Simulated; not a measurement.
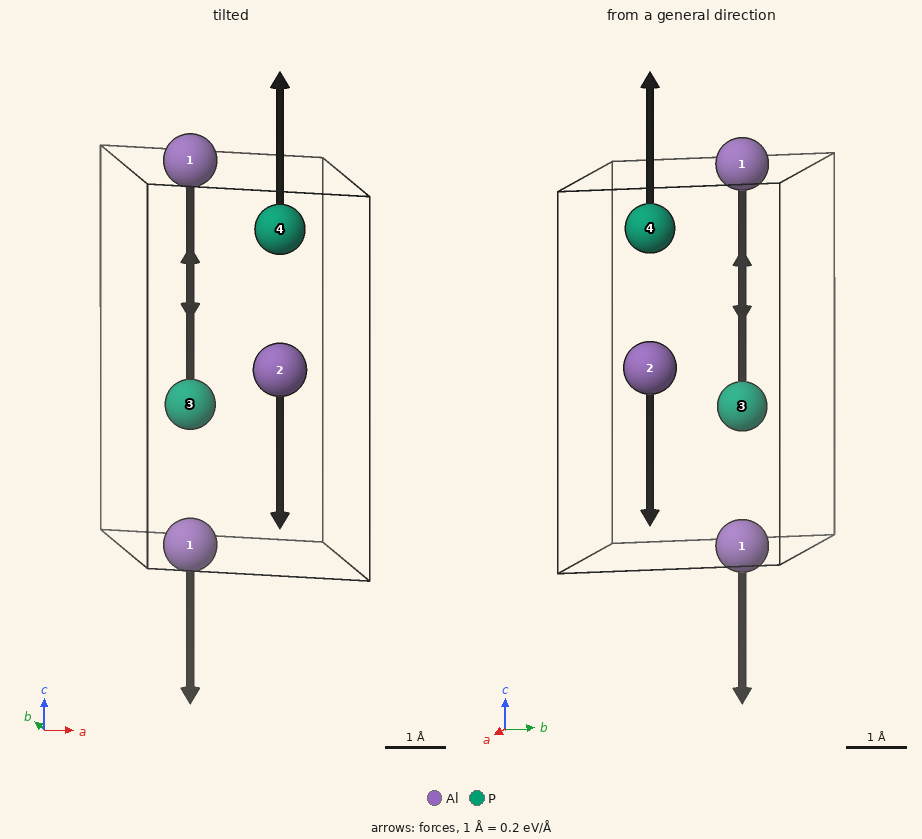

The crystal in a spheres-only representation, seen slightly off an axis and from a general direction. The edges of the simulation cell are marked. The arrows are the computed forces on the atoms.

System: AlP. Theory: DFT PBEsol, scalar-relativistic, plane waves, PAW. Numerical settings: plane waves up to 420 eV, a 9×9×4 k-point mesh, Gaussian smearing of 0.02 eV, no spin polarisation.

Do the forces show a relaxed structure?

Answer. No. The atoms still feel forces of up to about 0.46 eV/Å, far above a usual threshold of 0.01 to 0.03 eV/Å.

Which atom feels the largest force?

Answer. Al1, Al2, P3 and P4, about 0.46 eV/Å.

How do the mean forces compare between the elements?

Answer. Mean magnitudes: about Al 0.46 eV/Å, P 0.46 eV/Å.

It goes back to a structure listed in the Materials Project. The cell was then strained or its atoms displaced on purpose. A calculation with the program used it as input.

Time and hardware: the PBEsol single point behind this (4 atoms in its input) took 17 s of wall time on one thread (processor not recorded). Command: `dft run input.yaml --threads 1 --pin off --max-ram 1331MiB --backend cpu --events-out ev --progress --plain --runs-dir out`. The program was a development build.
